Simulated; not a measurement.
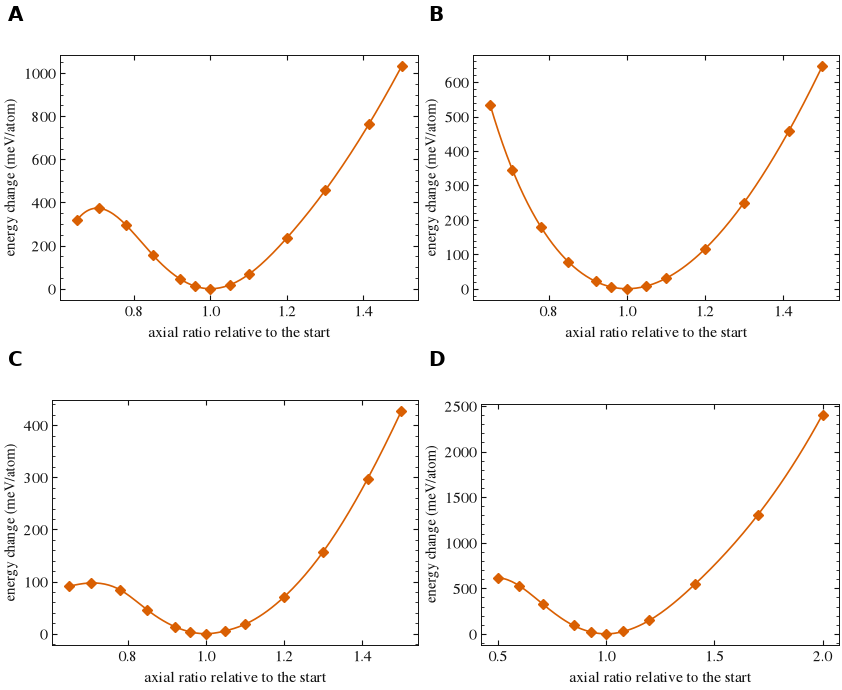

Each panel shows the energy change against relative axial ratio for one of these solids: Al, Fm-3m (No. 225), 16.6 Å³/atom, path tetragonal; Cu, Fm-3m (No. 225), 11.8 Å³/atom, path trigonal; Li₂O, Fm-3m (No. 225), 8.2 Å³/atom, path tetragonal; Rh, Fm-3m (No. 225), 13.8 Å³/atom, path tetragonal.

Computed with an electronic-structure code: deformation of a crystal at fixed volume, lengths along the axis scaled against those across it, fractional coordinates fixed, by plane-wave density functional theory with PAW datasets, free energies less that of the undisturbed cell, pressure positive in compression; scalar-relativistic. Level: PBE, no spin polarisation.

Q: Which panel belongs to which solid?

A: A is Rh (energy change from 0 meV/atom to 1031 meV/atom); B is Li₂O (energy change from 0 meV/atom to 646 meV/atom); C is Al (energy change from 0 meV/atom to 426 meV/atom); D is Cu (energy change from 0 meV/atom to 2406 meV/atom).

For Al, limits of the calculation: reference crystal is not relaxed.

For Cu, limits of the calculation: reference crystal is not relaxed.

For Li₂O, limits of the calculation: reference crystal is not relaxed.

For Rh, limits of the calculation: reference crystal is not relaxed.

Timing: 47 of the runs behind this (PBE single point) took 1.3 to 24 s of wall time each (median 4.8 s), on one thread of various Arm Neoverse and Intel Xeon processors. Launch command: `dft run input.yaml --threads 1 --pin off --max-ram 2560MiB --backend cpu --events-out ev --progress --plain --runs-dir out`. The hosts were shared, and the program was a development build.
